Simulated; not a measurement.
The structure in question:

```xyz
12
Lattice="6.2887 0.0000 0.0000 0.0000 6.2887 0.0000 0.0000 0.0000 6.2887" Properties=species:S:1:pos:R:3 pbc="T T T"
In    1.5722    4.7165    4.7165
In    1.5722    1.5722    4.7165
Au    0.0000    0.0000    0.0000
In    1.5722    1.5722    1.5722
In    1.5722    4.7165    1.5722
Au    0.0000    3.1443    3.1443
In    4.7165    4.7165    1.5722
In    4.7165    1.5722    1.5722
Au    3.1443    0.0000    3.1443
In    4.7165    1.5722    4.7165
In    4.7165    4.7165    4.7165
Au    3.1443    3.1443    0.0000
```

### Work out the structure from the coordinates.

The solid is In₂Au. The structure has Fm-3m (No. 225) symmetry and a face-centred cubic lattice. In terms of structure types, this is fluorite (CaF₂ type). The cell comprises 4 formula units: 8 In, 4 Au. Each In atom has four Au in a tetrahedral arrangement at 2.72 Å around it. Au is coordinated by eight In in a cubic arrangement at 2.72 Å. The bonds build a three-dimensional framework.

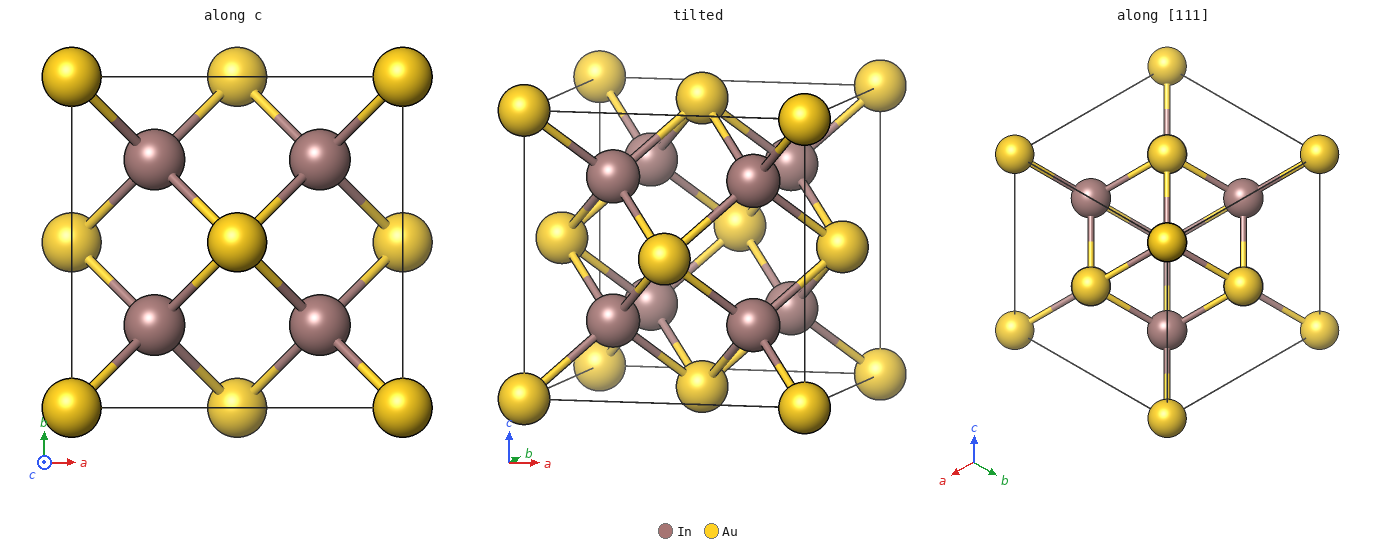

We look at a ball-and-stick model of the crystal along the c axis, slightly off an axis and along [111]. The parallelepiped is the conventional unit cell. Colours: indium brown, gold yellow.

The model was built from a structure as deposited in the Crystallography Open Database. The cell was then strained or its atoms displaced on purpose. An electronic-structure calculation with the program was run on it.

At this level of theory the run's own cell isn't at rest (compressed, at 8 GPa), so its distances can differ from those at equilibrium, the more so the softer the solid.

Cost: the LDA single point behind this (3 atoms in its input) took 12 s of wall time on one thread (processor not recorded). The program was a development build.
